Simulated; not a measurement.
**Single-point calculation of SnSe$_{2}$**

The run: single-point calculation of SnSe$_{2}$ (12 atoms in the cell). Method and program: DFT PBEsol, scalar-relativistic, plane waves, PAW, no spin polarisation.

The structure derives from an entry of the Crystallography Open Database. It belongs to a series of runs on one base structure; here: atom 5 (Se) moved +0.050 A towards its neighbour atom 1 (Sn) at 2.682 A. Figures and captions count atoms from 1; the log counts them from 0 in places.

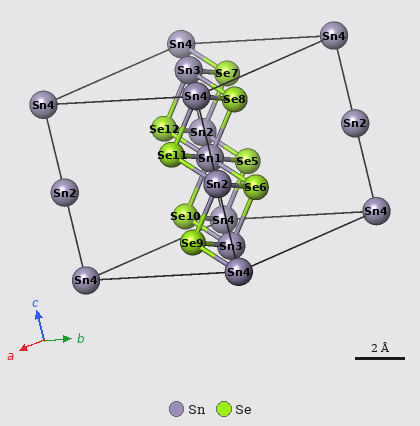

**Figure 1.** The input geometry (ball-and-stick view of the cell of the calculation, seen at an oblique angle; atoms are numbered from 1 in the order of the input). An atom can appear more than once, as a periodic image. Near neighbours in the periodic cell (some may lie outside the picture): Sn has 6 Se at 2.63 to 2.68 Å; Se has 3 Sn at 2.63 to 2.68 Å.

The input:
```yaml
crystal:
  lattice:
    - [1.9054993908, -3.3004217586, -6.137]
    - [1.9054993908, -3.3004217586, 6.137]
    - [-7.6219975631, 0.0, 0.0]
  atoms:
    - { symbol: Sn, position: [0.5, 0.5, 0.5] }
    - { symbol: Sn, position: [0.0, 0.0, 0.5] }
    - { symbol: Sn, position: [0.5, 0.5, 0.0] }
    - { symbol: Sn, position: [0.0, 0.0, 0.0] }
    - { symbol: Se, position: [0.0502100759, 0.2955500345, 0.3364400276] }
    - { symbol: Se, position: [0.5416666667, 0.7916666667, 0.3333333333] }
    - { symbol: Se, position: [0.0416666667, 0.2916666666, 0.8333333333] }
    - { symbol: Se, position: [0.5416666667, 0.7916666667, 0.8333333333] }
    - { symbol: Se, position: [0.9583333334, 0.7083333334, 0.1666666667] }
    - { symbol: Se, position: [0.4583333334, 0.2083333334, 0.1666666667] }
    - { symbol: Se, position: [0.9583333334, 0.7083333334, 0.6666666667] }
    - { symbol: Se, position: [0.4583333334, 0.2083333334, 0.6666666667] }
basis:
  ecutwfc: 420
kpoints:
  mp_grid: { grid: [6, 6, 6] }
hamiltonian:
  xc: pbesol
scf:
  occupations: { method: gaussian, width: 0.05 }
output:
  forces: true
  stress: true
  eigenvalues: true
  write_density: true
  write_potential: true
  elf: true
  volumetric_format: npy
```

Hardware: 2 threads of Arm Neoverse V2, 24 GiB of memory available, shared host.

Run as:
```bash
dft run input.yaml --threads 2 --pin off --max-ram 5120MiB --backend cpu --events-out ev --progress --plain --runs-dir out
```

The program's output:
```
Engine: dft, aarch64-unknown-linux-gnu
Pseudopotentials: kind: paw
Pseudopotential: Sn, paw, valence charge 14, recommended cutoff 420 eV (normal), Sn.paw
Pseudopotential: Se, paw, valence charge 16, recommended cutoff 420 eV (normal), Se.paw
Functional definition: PBEsol
  exchange = pbesol_x
  correlation = pbesol_c
Crystal: 12 atoms, lattice volume = 308.762 Å³
Basis set: ecut = 420 eV, 5991 PW (Γ), exchange–correlation on 100×100×108 points (8 copies of the dense FFT grid, shifted against one another)
Bands: 111, of which v1, the nominal top of the filled ones, is band 92 counted from 1 (91 counted from 0)
Symmetry: 1 space group operations
Space group: P1 (ITA 1), of the structure as read, at distance tolerance 6.8e-5 Å
k-points: 112 of 216 (time reversal used)
Non-local potential: Sn, projectors of the file, l = 0: 2, l = 1: 2, l = 2: 2, l = 3: 2
Non-local potential: Se, projectors of the file, l = 0: 2, l = 1: 2, l = 2: 3, l = 3: 1
PAW form: soft (Blöchl's): semilocal exchange-correlation on the pseudo side does not see the compensation charge
PAW frozen core: Sn, regenerated for the run's functional, and the local potential with it (the file was generated under x = pbe(κ = 0.804, μ = 0.2195149727645171), c = pbe(β = 0.06672455060314922))
PAW frozen core: Se, regenerated for the run's functional, and the local potential with it (the file was generated under x = pbe(κ = 0.804, μ = 0.2195149727645171), c = pbe(β = 0.06672455060314922))
PAW one-centre angular grid: Sn, 590 points (default); XC on 64 Gauss nodes
PAW one-centre angular grid: Se, 590 points (default); XC on 64 Gauss nodes
Initial density: superposition of atomic densities (neutral atoms: chi_scale 0, normalization atom), corrected by the library's trained network
Initial wavefunctions: pseudopotential atomic-orbital guess
Functional: x = pbesol(κ = 0.804, μ = 0.12345679012345678), c = pbesol(β = 0.046)
SCF iter   1: F=—  HF=-67196.756889 eV  |F-HF|=—  |Δ(HF+E_count)|=         —  Δρ=2.31e-3  dr2=1.57e-2  ethr=1.77e-3  ⟨swp⟩=5.9  Hψ=45979  notcnv=0  defer=171
preconditioner: auto → Resta (q_TF=auto, 2.503 Å⁻¹)  ε∞=2.8  [insulator: Δε(μ)=0.632 eV  Ē_g=15.997 eV  σ=0.050 eV  W_gap=1.00  n_scr=70 (ndim 8)  ℏωp=21.6 eV  f_vac=0.078  D(μ)=0.00/eV (n_scr^D=0)  ε∞_Penn≈2.8]
SCF iter   2: F=—  HF=-67196.744542 eV  |F-HF|=—  |Δ(HF+E_count)|=   1.23e-2  Δρ=1.11e-3  dr2=3.33e-3  ethr=8.52e-6  ⟨swp⟩=3.2  Hψ=24724  notcnv=0  defer=826
SCF iter   3: F=—  HF=-67196.744399 eV  |F-HF|=—  |Δ(HF+E_count)|=   1.42e-4  Δρ=3.56e-4  dr2=3.70e-4  ethr=1.81e-6  ⟨swp⟩=2.0  Hψ=16578  notcnv=0  defer=826
SCF iter   4: F=—  HF=-67196.744465 eV  |F-HF|=—  |Δ(HF+E_count)|=   6.60e-5  Δρ=1.38e-4  dr2=5.87e-5  ethr=2.01e-7  ⟨swp⟩=2.0  Hψ=16579  notcnv=0  defer=826
SCF iter   5: F=—  HF=-67196.744458 eV  |F-HF|=—  |Δ(HF+E_count)|=   7.98e-6  Δρ=2.75e-5  dr2=2.81e-6  ethr=3.19e-8  ⟨swp⟩=2.0  Hψ=14294  notcnv=0  defer=826
SCF iter   6: F=—  HF=-67196.744460 eV  |F-HF|=—  |Δ(HF+E_count)|=   2.78e-6  Δρ=1.09e-5  dr2=5.60e-7  ethr=1.53e-9  ⟨swp⟩=2.0  Hψ=20835  notcnv=0  defer=826
SCF iter   7: F=—  HF=-67196.744461 eV  |F-HF|=—  |Δ(HF+E_count)|=   7.58e-7  Δρ=5.72e-6  dr2=2.37e-7  ethr=3.04e-10  ⟨swp⟩=2.0  Hψ=21059  notcnv=0  defer=826
SCF iter   8: F=-67196.744461 eV  HF=-67196.744461 eV  |F-HF|=1.78e-8  |Δ(HF+E_count)|=   2.93e-8  Δρ=1.77e-6  dr2=1.34e-8  ethr=5.43e-11  ⟨swp⟩=14.1  Hψ=95278  notcnv=0
SCF 1 converged in 8 iterations: F = -67196.744461 eV  dr2 = 1.34e-8
  greatest PAW one-centre occupation: 1.000 electrons in one spin orbital (limit 2), on the Se atom at site 4 (counted from 0), in its partial waves of l = 2
SCF converged after 8 iterations
Free energy (F): -67196.744461 eV
Harris-Foulkes:  -67196.744461 eV  (|F-HF|=1.78e-8)
Internal energy: -67196.744461 eV  (E = F + TS)
E sigma→0 (E₀):  -67196.744461 eV
Fermi energy:    8.347822 eV
--- Per-component energies (eV) ---
  E_band       = -3456.706378
  E_kinetic    = 1706.288701
  E_local      = -24411.474337  (includes V_loc(G=0)·N_el)
  E_nonlocal   = -4858.037816
  E_hartree    = 12491.300423
  E_xc         = -2340.893017
  E_vxc        = -1170.467541  (∫ρ·V_xc dr)
  E_paw        = -31222.039239  (= ΣΔE_a)
  E_vpaw       = 294.385251  (= ΣTr[D̂ρ^β])
  E_aug_tail   = -0.004917  (compensation charges beyond the density's cutoff)
  E_ewald      = -18571.091222
  E_core_change = 9.206963  (= ΣΔE_core)
  E_smearing   = -0.000000  (= −TS)
  E_closure    = 0.000000  (closes the sum)
  Σ components = -67196.744461   (vs F -67196.744461, Δ=0.00e0)
--- Forces (eV/Å), atoms counted from 1 ---
  atom   1  Sn    -0.00169921    -0.16166808    -0.16138861
  atom   2  Sn    -0.02476180    -0.00411864    -0.03079832
  atom   3  Sn     0.00170014     0.01376478    -0.02007038
  atom   4  Sn     0.02474200    -0.00035067    -0.02883432
  atom   5  Se     0.00214326     0.24807894     0.78544290
  atom   6  Se     0.02804142    -0.03585025     0.54889781
  atom   7  Se    -0.00202097     0.00501840     0.54184275
  atom   8  Se    -0.02801135    -0.03264998     0.54705579
  atom   9  Se     0.00071118    -0.00647890    -0.52016550
  atom  10  Se     0.02920402    -0.01564756    -0.56266208
  atom  11  Se    -0.00076494    -0.00578827    -0.53855291
  atom  12  Se    -0.02928375    -0.00430957    -0.56076732
  max |Σ_I F_I| component: 2.10e-7 eV/Å
--- Stress (GPa, compression-positive) ---
        1.761186      -0.000360      -0.000117
       -0.000360       1.837568       0.144686
       -0.000117       0.144686       3.593373
  P = ⅓ Tr σ = 2.3974 GPa (23.974 kbar)
--- Band table (eV; the first three rows and the last of 112) ---
  k-point 0: bands = ["-38.8955", "-38.8948", "-38.8708", "-38.8707", "-38.8697", "-38.8696", "-38.8686", "-38.8684", "-38.8682", "-38.8680", "-38.8659", "-38.8659", "-38.8600", "-38.8536", "-38.8471", "-38.8468", "-38.8466", "-38.8464", "-38.8414", "-38.8372", "-38.8371", "-38.8366", "-38.8351", "-38.8347", "-38.8345", "-38.8343", "-38.8333", "-38.8325", "-38.8319", "-38.8238", "-38.8222", "-38.8209", "-38.8206", "-38.8188", "-38.8130", "-38.8129", "-38.8115", "-38.8113", "-38.7985", "-38.7984", "-13.2597", "-13.2538", "-13.2509", "-13.1928", "-13.1926", "-13.1724", "-13.1707", "-13.1701", "-13.1616", "-13.1612", "-13.1590", "-13.1512", "-13.1365", "-13.1356", "-13.1179", "-13.1135", "-13.1129", "-13.1106", "-13.1097", "-13.1075", "-6.0311", "-4.3619", "-4.2797", "-4.2530", "-4.2403", "-3.8865", "-3.8713", "-3.8068", "0.5774", "0.6079", "0.7404", "1.8684", "3.0176", "3.0300", "3.4764", "5.0557", "5.2984", "5.4651", "5.4785", "5.9657", "5.9833", "6.7430", "7.1254", "7.1386", "7.2705", "7.2893", "7.2983", "7.3169", "7.6037", "7.6082", "7.6885", "7.9820", "8.7804", "8.8122", "8.9908", "9.0986", "10.8411", "11.6835", "12.1314", "12.1669", "12.5625", "12.5989", "12.7365", "12.7619", "13.3318", "13.4178", "13.7284", "13.7406", "14.2864", "14.2999", "15.1851"]
  k-point 1: bands = ["-38.8955", "-38.8948", "-38.8708", "-38.8707", "-38.8697", "-38.8696", "-38.8686", "-38.8684", "-38.8682", "-38.8681", "-38.8659", "-38.8659", "-38.8600", "-38.8536", "-38.8471", "-38.8468", "-38.8466", "-38.8464", "-38.8414", "-38.8372", "-38.8371", "-38.8366", "-38.8351", "-38.8347", "-38.8345", "-38.8343", "-38.8333", "-38.8325", "-38.8319", "-38.8238", "-38.8222", "-38.8209", "-38.8206", "-38.8188", "-38.8130", "-38.8129", "-38.8115", "-38.8113", "-38.7985", "-38.7984", "-13.2551", "-13.2492", "-13.2466", "-13.1964", "-13.1903", "-13.1752", "-13.1738", "-13.1714", "-13.1599", "-13.1588", "-13.1571", "-13.1492", "-13.1381", "-13.1352", "-13.1206", "-13.1163", "-13.1138", "-13.1125", "-13.1113", "-13.1098", "-5.9610", "-4.5888", "-4.3031", "-4.2762", "-4.1986", "-3.8621", "-3.8508", "-3.7518", "0.6320", "0.6636", "0.9203", "1.8843", "3.1225", "3.1363", "3.5921", "4.9964", "5.0717", "5.0941", "5.3810", "5.7508", "5.7712", "6.4564", "6.9571", "6.9729", "7.2304", "7.2955", "7.3009", "7.3200", "7.3361", "7.7137", "7.7838", "8.0078", "9.0837", "9.1077", "9.1906", "9.6365", "11.2969", "11.7489", "12.3184", "12.3477", "12.3780", "12.7366", "12.9635", "12.9934", "13.4230", "13.4410", "13.7682", "13.7872", "14.1494", "14.1678", "15.0387"]
  k-point 2: bands = ["-38.8955", "-38.8948", "-38.8708", "-38.8707", "-38.8697", "-38.8695", "-38.8686", "-38.8684", "-38.8683", "-38.8681", "-38.8659", "-38.8659", "-38.8600", "-38.8536", "-38.8470", "-38.8468", "-38.8467", "-38.8464", "-38.8414", "-38.8372", "-38.8371", "-38.8366", "-38.8351", "-38.8347", "-38.8345", "-38.8343", "-38.8333", "-38.8325", "-38.8319", "-38.8238", "-38.8222", "-38.8209", "-38.8206", "-38.8188", "-38.8130", "-38.8129", "-38.8115", "-38.8113", "-38.7985", "-38.7984", "-13.2435", "-13.2378", "-13.2355", "-13.2070", "-13.1865", "-13.1834", "-13.1814", "-13.1726", "-13.1558", "-13.1524", "-13.1514", "-13.1459", "-13.1402", "-13.1331", "-13.1282", "-13.1241", "-13.1206", "-13.1186", "-13.1129", "-13.1106", "-5.7547", "-5.0122", "-4.3455", "-4.3171", "-4.0738", "-3.8234", "-3.8163", "-3.7722", "0.7531", "0.7870", "1.3571", "1.8918", "3.3860", "3.4009", "3.8696", "4.4848", "4.5094", "5.1004", "5.2696", "5.3046", "5.3291", "5.6184", "6.4114", "6.4640", "7.2867", "7.3023", "7.4136", "7.4846", "7.4990", "7.7832", "7.8860", "7.9502", "9.4557", "9.8208", "9.8442", "10.2599", "11.5909", "11.8815", "12.5629", "12.5923", "12.7457", "13.0728", "13.3769", "13.4103", "13.4576", "13.6263", "13.6583", "13.6987", "14.6171", "14.6211", "14.6507"]
  k-point 111: bands = ["-38.8955", "-38.8948", "-38.8708", "-38.8707", "-38.8697", "-38.8695", "-38.8686", "-38.8684", "-38.8683", "-38.8681", "-38.8659", "-38.8659", "-38.8600", "-38.8536", "-38.8470", "-38.8468", "-38.8467", "-38.8464", "-38.8414", "-38.8372", "-38.8371", "-38.8366", "-38.8351", "-38.8347", "-38.8345", "-38.8343", "-38.8333", "-38.8325", "-38.8319", "-38.8238", "-38.8222", "-38.8209", "-38.8206", "-38.8188", "-38.8130", "-38.8129", "-38.8115", "-38.8113", "-38.7985", "-38.7984", "-13.2347", "-13.2294", "-13.2222", "-13.2219", "-13.1916", "-13.1893", "-13.1788", "-13.1746", "-13.1514", "-13.1495", "-13.1468", "-13.1459", "-13.1364", "-13.1352", "-13.1294", "-13.1285", "-13.1269", "-13.1256", "-13.1130", "-13.1108", "-5.2810", "-5.2478", "-4.4752", "-4.4461", "-4.1897", "-4.1810", "-3.6880", "-3.6827", "0.8038", "0.8387", "1.9746", "1.9927", "3.8986", "3.9161", "4.3757", "4.3899", "4.5633", "4.5785", "5.4711", "5.5003", "6.0858", "6.0975", "6.1192", "6.1626", "6.2191", "6.2332", "6.5473", "6.5587", "7.1666", "7.1920", "7.5678", "7.5788", "9.6146", "9.6383", "9.6442", "9.6657", "12.3992", "12.4185", "13.6342", "13.6509", "13.6930", "13.7342", "13.7619", "13.7923", "14.1701", "14.2170", "14.3554", "14.4090", "14.6582", "14.6871", "14.6924"]
```

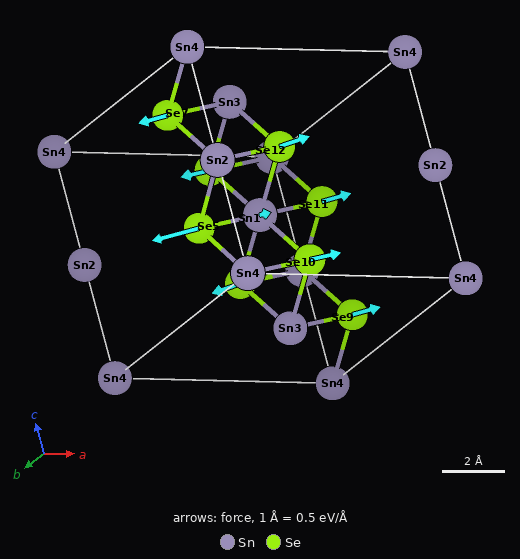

**Figure 2.** Forces on the atoms as teal arrows (ball-and-stick view of the cell of the calculation, seen at an oblique angle; atoms are numbered from 1 in the order of the input); the smallest are left out. The largest act on Se5 (0.82 eV/Å); Se10, Se12 (0.56 eV/Å); Se6, Se8 (0.55 eV/Å); Se7, Se11 (0.54 eV/Å), among others. The geometry is not a stationary point of this energy.

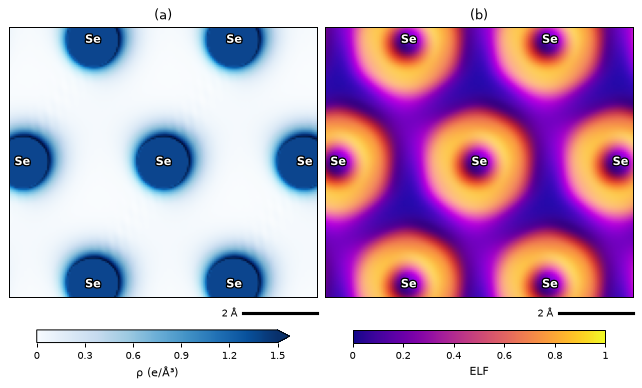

**Figure 3.** (a) valence pseudo-density; (b) electron localisation function on the (11̄0) plane of the conventional cell. The section cuts through Se sites. Away from the nuclei the density in this plane falls to 0.03 e/Å³ at its lowest. The plotted fields are those of the smooth pseudo-waves, so they aren't physical inside the PAW spheres.

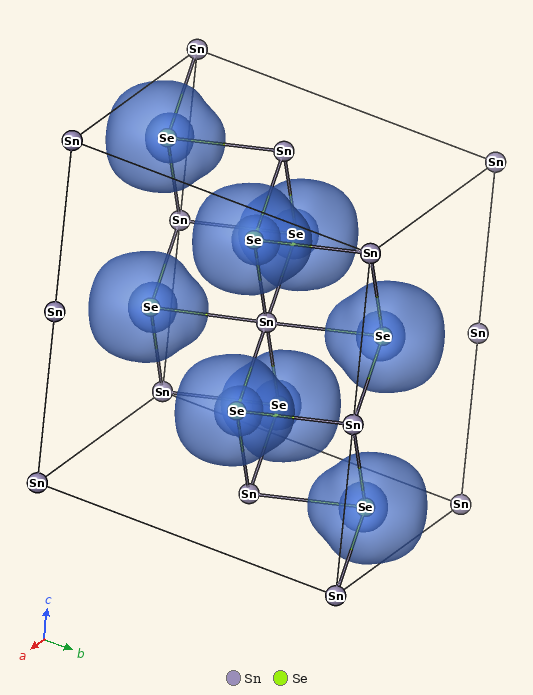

**Figure 4.** Isosurface of the ELF at 0.65 (blue), seen slightly off an axis. Only the valence region is drawn (cores and ρ < 0.01 e/Å³ removed). Sticks mark near contacts. The outline is the cell set on symmetry axes. Profiles from the grid: Sn–Se (2.63 Å): the ELF is about 0.60 at the midpoint. Sn–Se (2.68 Å): the ELF is about 0.60 at the midpoint.

Key numbers:

```csv
quantity,value
outcome,converged
space group (tolerance 0.01 Å),P1 (1)
electrons treated,184
free energy,−67196.7445 eV
Fermi energy,8.348 eV
gap on the k-point mesh,0.63 eV
pressure,2.40 GPa
largest force (length of the vector),0.824 eV/Å
wall time,4.1 min (CPU time 8.2 min)
peak memory,2.4 GiB
```
